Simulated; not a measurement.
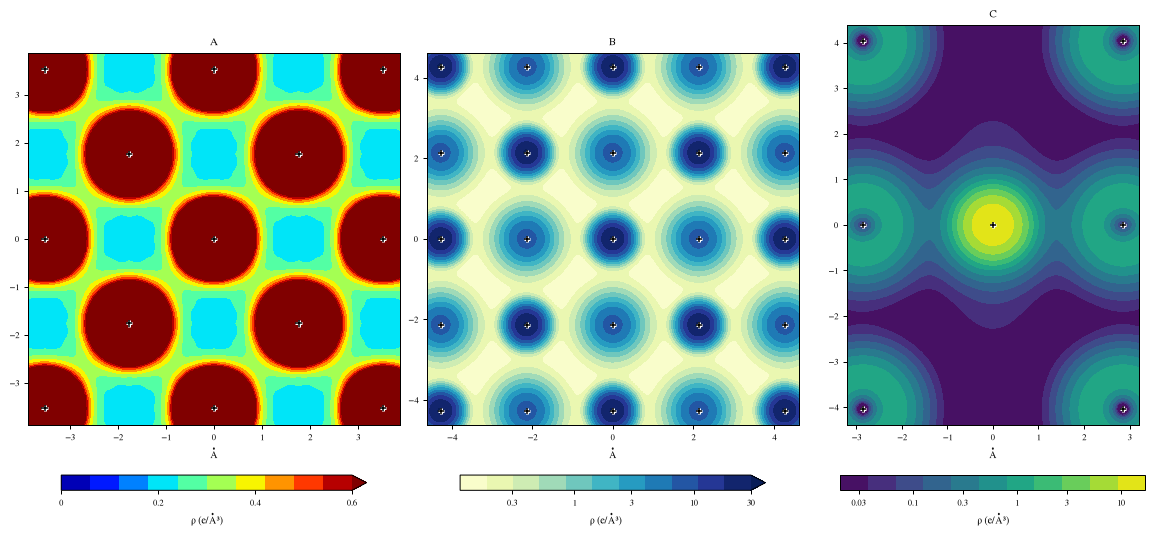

The valence electron density of 3 systems, each on a plane through atoms (crosses mark nuclei in the plane).

These are results of DFT PBEsol, scalar-relativistic, plane waves, PAW, not measurements.

System 1: CsHgBr$_{3}$, the (011) plane of the conventional cell. Space group Pm-3m; changed on purpose from its base cell (volume × 1.10); computed pressure about −2 GPa in this cell.

```xyz
5
Lattice="5.7126 0.0000 0.0000 0.0000 5.7126 0.0000 0.0000 0.0000 5.7126" Properties=species:S:1:pos:R:3 pbc="T T T"
Cs    0.0000    0.0000    0.0000
Hg    2.8563    2.8563    2.8563
Br    0.0000    2.8563    2.8563
Br    2.8563    0.0000    2.8563
Br    2.8563    2.8563    0.0000
```

System 2: MgO, the (100) plane of the conventional cell. Space group Fm-3m; computed pressure about −6 GPa in this cell.

```xyz
8
Lattice="4.2703 0.0000 0.0000 0.0000 4.2703 0.0000 0.0000 0.0000 4.2703" Properties=species:S:1:pos:R:3 pbc="T T T"
Mg    0.0000    0.0000    0.0000
Mg    2.1351    2.1351    0.0000
Mg    2.1351    0.0000    2.1351
Mg    0.0000    2.1351    2.1351
O     2.1351    0.0000    0.0000
O     0.0000    2.1351    0.0000
O     0.0000    0.0000    2.1351
O     2.1351    2.1351    2.1351
```

System 3: FeNi$_{3}$, the (001) plane of the conventional cell. Space group Pm-3m; changed on purpose from its base cell (volume × 1.03); computed pressure about −6 GPa in this cell; spin-polarised.

Match each panel to its system.

Answer. Panel A is system 3, FeNi$_{3}$: the plane holds Fe and Ni. Fe–Ni (2.49 Å): the density is about 0.33 e/Å³ at the midpoint. Panel B is system 2, MgO: the plane holds Mg and O. Mg–O (2.14 Å): ρ at the midpoint is about 0.32 e/Å³. Panel C is system 1, CsHgBr$_{3}$: the plane holds Cs, Hg and Br. Hg–Br (2.86 Å): ρ at the midpoint is about 0.27 e/Å³.

Timing: 3 timed runs behind this (PBEsol single point; inputs of 2 to 5 atoms) took 1.1 to 32 s of wall time each, on one thread of Arm Neoverse V2. Launch command: `dft run input.yaml --threads 1 --pin off --max-ram 2560MiB --backend cpu --events-out ev --progress --plain --runs-dir out`. The hosts were shared, so the times are rough. The program was a development build.
